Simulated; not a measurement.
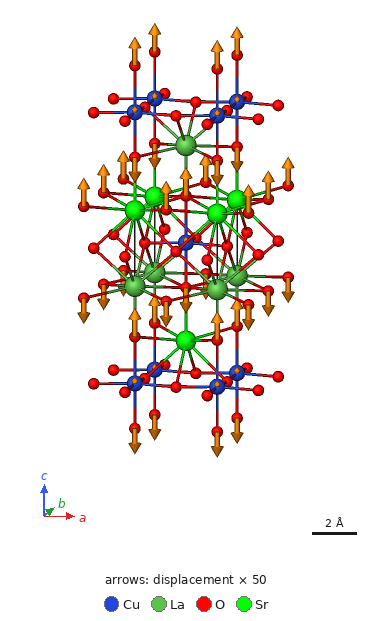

A relaxation of crystalline SrLaCuO$_{4}$ (set up in I4mm). The starting structure is drawn; orange arrows show the displacements (the part carried along by the change of the cell is left out), magnified 50 times.

The picture is a ball-and-stick view of the conventional cell (2 times the calculation's cell), seen slightly off an axis. Lengths and directions refer to the drawn axes.

Method: DFT PBE+U, scalar-relativistic, plane waves, PAW. (plane-wave cutoff 420 eV; k-point mesh 12 × 12 × 12; occupations gaussian; smearing width 0.05 eV; U Cu 4.0 eV; no spin polarisation; cell and atoms relaxed; force threshold 0.005 eV/Å; at most 80 steps)

Q: What did the optimiser do to the structure, and how much energy did it gain?

A: The largest move relative to the cell is that of an O atom, 0.027 Å along +c. By element the largest moves are O 0.027 Å, Cu 0.006 Å, Sr 0.002 Å, La 0.002 Å. The drawn cell changes as follows: a = b 3.883 → 3.866 Å (−0.4 %), c 12.609 → 12.667 Å (+0.5 %); the volume changes by −0.4 %. Near-neighbour distances that change, for instance: Cu–O 2.098 → 2.138 Å, Cu–O 2.168 → 2.199 Å, La–O 2.350 → 2.332 Å, La–Sr 3.523 → 3.538 Å. The space group stays I4mm (No. 107). Over 5 accepted moves (7 points after the start) the energy falls by 0.9 meV per atom. The largest force component goes from 0.18 to 0.0013 eV/Å. Pressure: −0.58 GPa at the start and −0.02 GPa at the end. The line search rejected the trial step at point 1 of the run, counted from 0. At 1 point the geometry stayed and the basis and grid were re-selected for the new cell (energy shift of 0.2 meV per atom at most each time).

Run time: the PBE+U cell relaxation behind this (7 atoms in its input) needed 57 s of wall time on 8 threads of Intel Xeon 6975P-C (Granite Rapids), with a peak memory of 1.3 GiB. The command was `dft run input.yaml --threads 8 --pin off --max-ram 14336MiB --backend cpu --events-out ev --progress --plain --runs-dir out`. The host was shared, so the time is rough. The program was a development build.
